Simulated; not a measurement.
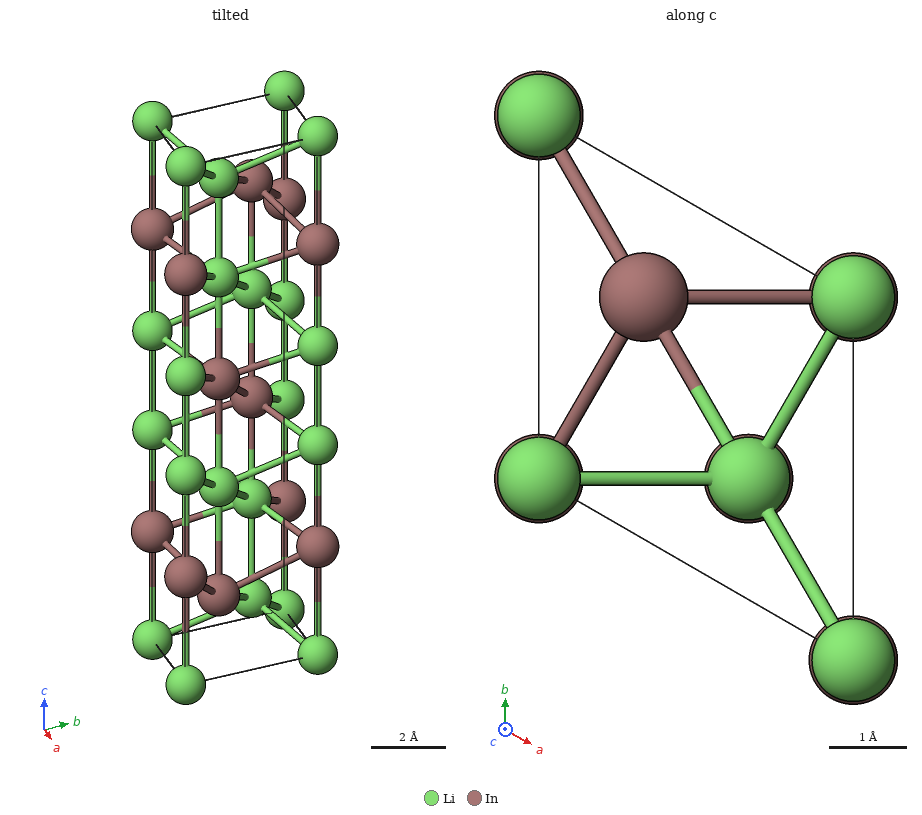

A ball-and-stick rendering, viewed slightly off an axis and along the c axis. The wireframe shows the conventional unit cell. Cell: a = 4.77 Å, b = 4.77 Å, c = 14.66 Å, α = 90.00°, β = 90.00°, γ = 120.00°.

The initial geometry was a structure as deposited in the Crystallography Open Database. Earlier steps of the study may have refined or changed the cell and positions. It was run through an electronic-structure code as a DFT input.

Q: Explain the picture.

A: The stoichiometry is Li$_{3}$In$_{2}$. The symmetry is that of R-3m (No. 166), on a rhombohedral (trigonal R) lattice. Content of the cell: 9 Li, 6 In (Z = 3). Each In atom has five Li and three In in a distorted cubic arrangement (about 2.9 to 3.1 Å to Li, 3.0 Å to In) around it. Li takes two kinds of site: 3a with six Li and two In in a cubic arrangement (about 2.9 Å to Li, 3.1 Å to In); 6c with four Li and four In in a cubic arrangement (about 2.8 to 2.9 Å to Li, 2.9 Å to In). The bonds build a three-dimensional framework.

Electronic-structure method: unnamed code, DFT LDA, scalar-relativistic, plane waves, PAW. Parameters: 420 eV cutoff, k-points about 0.18 Å⁻¹ apart, Gaussian smearing of 0.1 eV, no spin polarisation.

Q: Is it conducting or gapped at this level?

A: No gap: in this calculation bands cross the Fermi level.

Q: Give the Bader charge of each element.

A: Li +0.81 e; In -1.22 e.

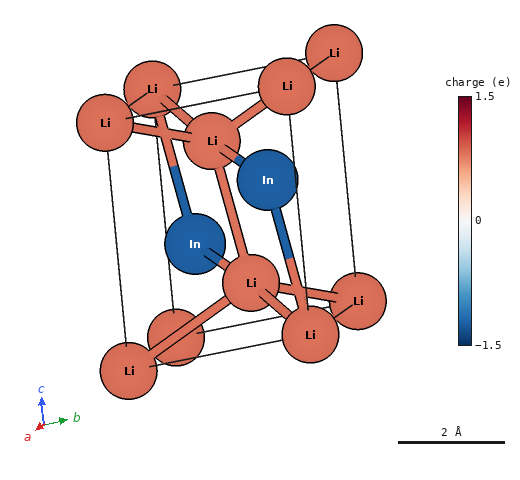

The atoms coloured by those charges. The run's cell of 5 atoms is drawn in a reduced setting, so axes and origin can differ from the first picture.

Q: Is this an equilibrium geometry for the method given?

A: No. The largest force is 0.14 eV/Å, on In. The pressure is -3.2 GPa, so the cell would contract.

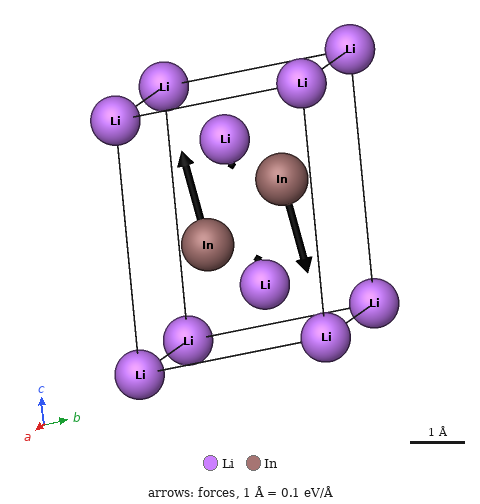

The forces as arrows. The run's cell of 5 atoms is drawn in a reduced setting, so axes and origin can differ from the first picture.

Timing: the LDA single point behind this (5 atoms in its input) needed 2.6 min on one thread of Intel Xeon Platinum 8175M (Skylake/Cascade Lake). Command: `dft run input.yaml --threads 1 --pin off --max-ram 2560MiB --backend cpu --events-out ev --progress --plain --runs-dir out`. The host was shared, and the program was a development build.
